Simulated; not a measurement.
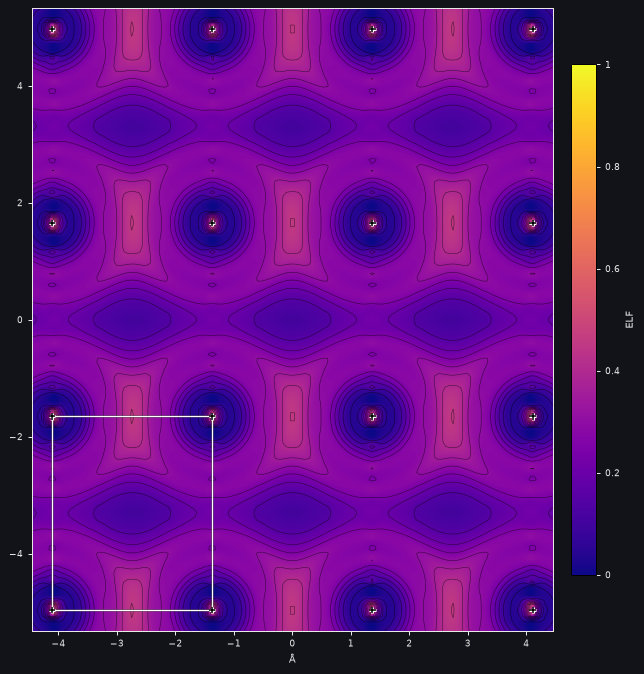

The ELF on a plane through atoms (crosses mark nuclei in the plane).

The calculation used DFT PBEsol, scalar-relativistic, plane waves, PAW.

Candidates:
A. TaN (slab), a = 2.89 Å, b = 7.71 Å, c = 27.05 Å, α = 90.00°, β = 90.00°, γ = 90.00°. 
B. W3N4, a = 4.18 Å, b = 4.18 Å, c = 4.18 Å, α = 90.00°, β = 90.00°, γ = 90.00°. Space group Pm-3m.
C. Ga, a = 2.74 Å, b = 7.91 Å, c = 3.31 Å, α = 90.00°, β = 90.00°, γ = 90.00°. Space group Cmcm.

Question: Which system is this?

Answer: Candidate C: Ga on the (010) plane of the conventional cell, which holds Ga. Ga–Ga (2.74 Å): the ELF is about 0.45 at the midpoint.

Timing: 3 timed runs behind this (inputs of 2 to 28 atoms) took 14 s to 16 min of wall time each, on 1 to 4 threads of Arm Neoverse V1. The hosts were shared with other jobs. The program was a development build.
